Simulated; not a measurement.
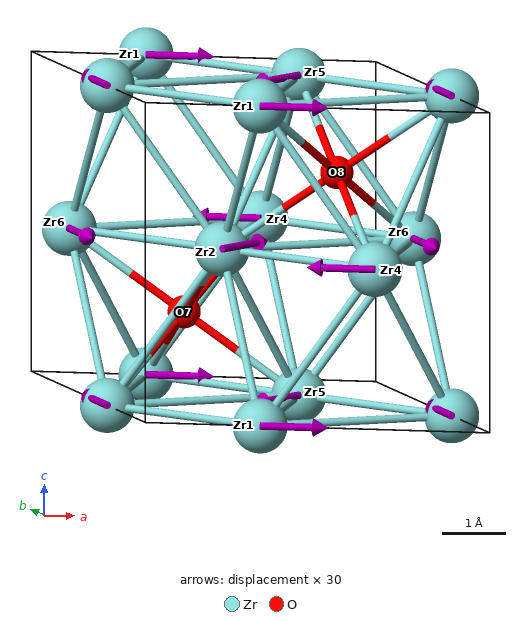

A relaxation of crystalline Zr$_{3}$O (set up in P6_322). The starting structure is drawn; purple arrows show the displacements (the part carried along by the change of the cell is left out), magnified 30 times.

Style: ball-and-stick. Shown: the cell of the calculation, slightly off an axis.

Case: relaxed functional: r2SCAN.

All numbers below come from DFT r2SCAN, scalar-relativistic, plane waves, PAW.

Input file:
```yaml
crystal:
  lattice:
    - [5.6172009101, 0.0, 0.0]
    - [-2.8086004551, 4.8646386863, 0.0]
    - [0.0, 0.0, 5.185]
  atoms:
    - { symbol: Zr, position: [0.3333, 0.0, 0.0] }
    - { symbol: Zr, position: [0.3333, 0.3333, 0.5] }
    - { symbol: Zr, position: [0.0, 0.3333, 0.0] }
    - { symbol: Zr, position: [0.6667, 0.0, 0.5] }
    - { symbol: Zr, position: [0.6667, 0.6667, 0.0] }
    - { symbol: Zr, position: [0.0, 0.6667, 0.5] }
    - { symbol: O, position: [0.3333333333, 0.6666666667, 0.25] }
    - { symbol: O, position: [0.6666666667, 0.3333333333, 0.75] }
basis:
  ecutwfc: 500
kpoints:
  mp_grid: { grid: [6, 6, 8] }
hamiltonian:
  xc: r2scan
scf:
  occupations: { method: gaussian, width: 0.1 }
output:
  forces: true
  stress: true
  eigenvalues: true
relax:
  adjacent_minimum: "off"
  f_tol: 0.01
  max_steps: 60
  cell: { stress_tol: 0.05 }
```

Launched with:
```bash
dft run input.yaml --threads 2 --pin off --max-ram 5120MiB --backend cpu --events-out ev --progress --plain --runs-dir out
```

Which element moves most?

Zirconium: up to 0.037 Å, against 0.000 Å for oxygen.

What did the optimiser do to the structure, and how much energy did it gain?

The largest moves relative to the cell, 0.037 Å, are those of Zr1, Zr2, Zr3, Zr4, Zr5 and Zr6. Zr4 goes along −a. O stays in place. The volume changes by +1.4 %, with a = b 5.617 → 5.652 Å (+0.6 %), c 5.185 → 5.194 Å (+0.2 %). Near-neighbour distances that change, for instance: Zr1–Zr3 3.243 → 3.327 Å, Zr1–Zr4 3.198 → 3.165 Å, Zr1–Zr2 3.198 → 3.230 Å, Zr1–Zr3 (another image) 3.243 → 3.232 Å. The space group stays P6_322 (No. 182). Over 4 accepted moves (6 points after the start) the energy falls by 68.8 meV per cell of the calculation. The largest force component goes from 0.57 to 0.0027 eV/Å. The pressure goes from 1.31 to −0.01 GPa. The line search rejected the trial step at point 1 of the run, counted from 0. At 1 point the geometry stayed and the basis and grid were re-selected for the new cell (energy shift of 1.3 meV per cell of the calculation at most each time).

Run time: the r2SCAN cell relaxation behind this (8 atoms in its input) took 3.9 min on 2 threads of Intel Xeon at 2.7 GHz, with a peak memory of 0.86 GiB. The host was shared with other jobs. The program was a development build.
